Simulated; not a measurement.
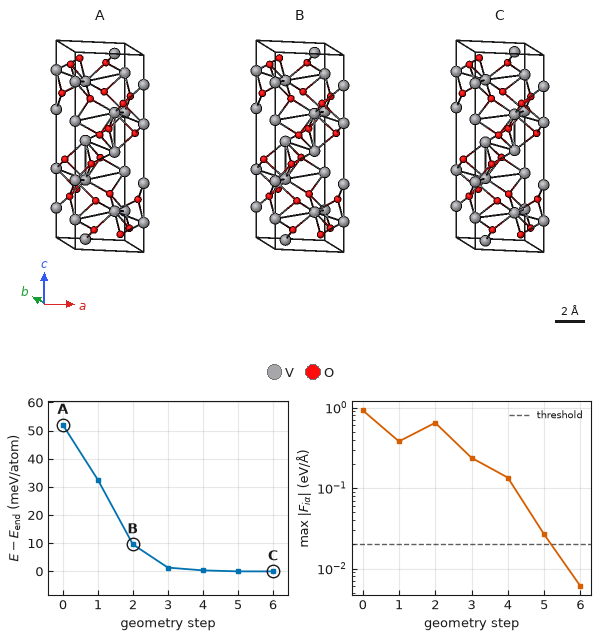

Frames of a relaxation of a crystal of V2O3 (set up in R-3c), marked on the history of the run. A ball-and-stick model of the conventional cell (3 times the calculation's cell), seen slightly off an axis. Lengths and directions refer to the drawn axes.

Computed with DFT, PBE, plane-wave PAW, default files, scalar-relativistic, frozen cores. (plane-wave cutoff 420 eV; k-point mesh 9 × 9 × 9; occupations fermi dirac; smearing width 0.05 eV; collinear spin; potentials kind: paw, frozen_core: stored; atoms relaxed in a fixed cell; force threshold 0.02 eV/Å; at most 60 steps)

**Describe the path.**

The largest moves, 0.12 Å, are those of V atoms. By element the largest moves are V 0.12 Å, O 0.11 Å. The lattice vectors keep their values. Among the contacts that change: V–V 2.798 → 2.558 Å, V–V 2.891 → 2.862 Å, O–V 2.038 → 2.046 Å, O–V 1.970 → 1.977 Å. Bond angles that change, for instance: V–O–V 86.7° → 77.4°, V–O–V 119.8° → 127.5°. The space group stays R-3c (No. 167). After 6 geometry steps the energy has fallen by 52.0 meV per atom. The largest force component goes from 0.93 to 0.0061 eV/Å. Cost: 45 s on 4 threads of Intel(R) Xeon(R) 6975P-C (Granite Rapids), with other jobs on the host, peak memory 1.2 GiB. From step 0 to 2: O atoms move most (0.08 Å), energy −42.4 meV per atom. From step 2 to 6: V atoms move most (0.06 Å), energy −9.6 meV per atom.
